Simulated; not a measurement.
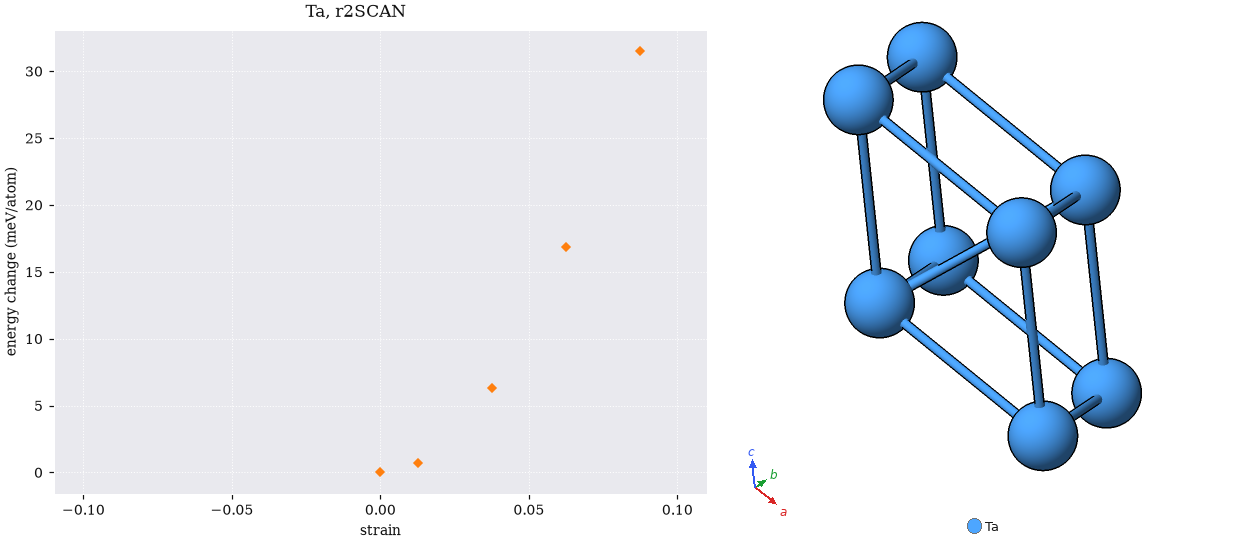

Plotted: energy change against strain for Ta, space group Im-3m (No. 229). The cell is drawn beside the plot.

The given structure:
```xyz
1
Lattice="-1.6513 1.6513 1.6513 1.6513 -1.6513 1.6513 1.6513 1.6513 -1.6513" Properties=species:S:1:pos:R:3 pbc="T T T"
Ta    0.0000    0.0000    0.0000
```

Calculation: homogeneous strain of a crystal along one Voigt pattern with engineering shear, fractional coordinates fixed, by plane-wave density functional theory with PAW datasets, free energies less that of the undisturbed cell; scalar-relativistic. Level: r2SCAN, no spin polarisation.

```tsv
setting	value
wave cutoff	500 eV
k mesh	20×20×20
occupations	Gaussian
smearing width	0.15 eV
k shift	(0, 0, 0) (mesh steps)
start	as given
strain pattern	(0, 0, 0, 0, 0, 1) (xx yy zz yz xz xy with engineering shear)
```

The points at strain −0.075, −0.025, 0.05 and 0.1 follow from computed ones by symmetry.

The points at strain −0.1000, −0.0750, −0.0500, −0.0250, 0.0250, 0.0500, 0.0750 and 0.1000 are left out of the plot. What values does the calculation give there?

```tsv
strain	energy change (meV/atom)
-0.1000	40.03
-0.0750	23.76
-0.0500	11.01
-0.0250	2.84
0.0250	2.84
0.0500	11.01
0.0750	23.76
0.1000	40.03
```

Keep in mind: reference crystal is not relaxed.

Time and hardware: 9 of the runs behind this (r2SCAN single point) took 9.1 to 40 s of wall time each (median 29 s), on one thread of Arm Neoverse V1. Launch command: `dft run input.yaml --threads 1 --pin off --max-ram 2560MiB --backend cpu --events-out ev --progress --plain --runs-dir out`. The hosts were shared with other jobs. The program was a development build.
